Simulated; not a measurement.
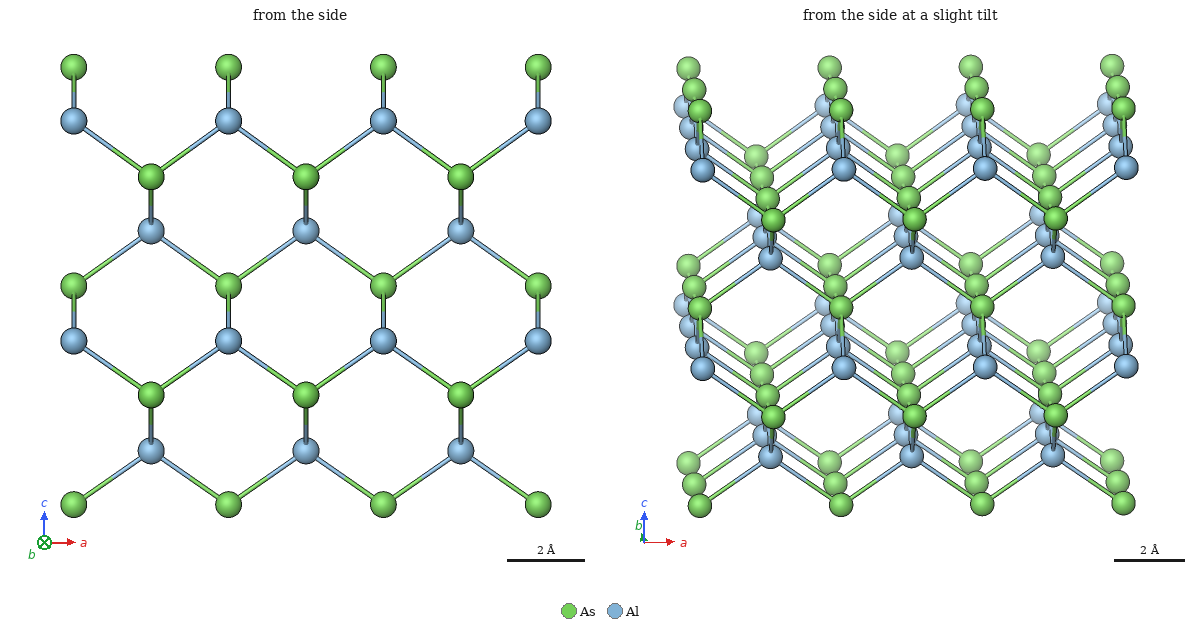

A ball-and-stick picture of a periodic slab, seen from the side and from the side at a slight tilt. The surface normal points up in side views; the vacuum is left out. 3×3 cells are drawn in the plane, with atoms at the edges repeated.

The cell holds 4 Al, 5 As. The slab was cut from bulk AlAs (F-43m).

### Which elements lie outermost on each side?

The top face ends in As, the bottom face in As. The two faces are alike.

### What height do the atoms span?

About 11 Å from the lowest to the highest atom.

### Count the planes and say what each contains, starting at the top.

Nine planes: As / Al / As / Al / As / Al / As / Al / As.

### Name the surface by its Miller indices.

(1 0 0).

Origin of the cell: a structure based on an entry of the Crystallography Open Database, from which, or from its relaxed cell, a slab was cut. The atoms were relaxed in a fixed cell with DFT PBE, scalar-relativistic, plane waves, PAW.

The PBE relaxation behind this (9 atoms in its input) needed 2.5 min of wall time on one thread of Arm Neoverse V1, with a peak memory of 0.66 GiB. The host was shared, so the time is rough. The program was a development build.
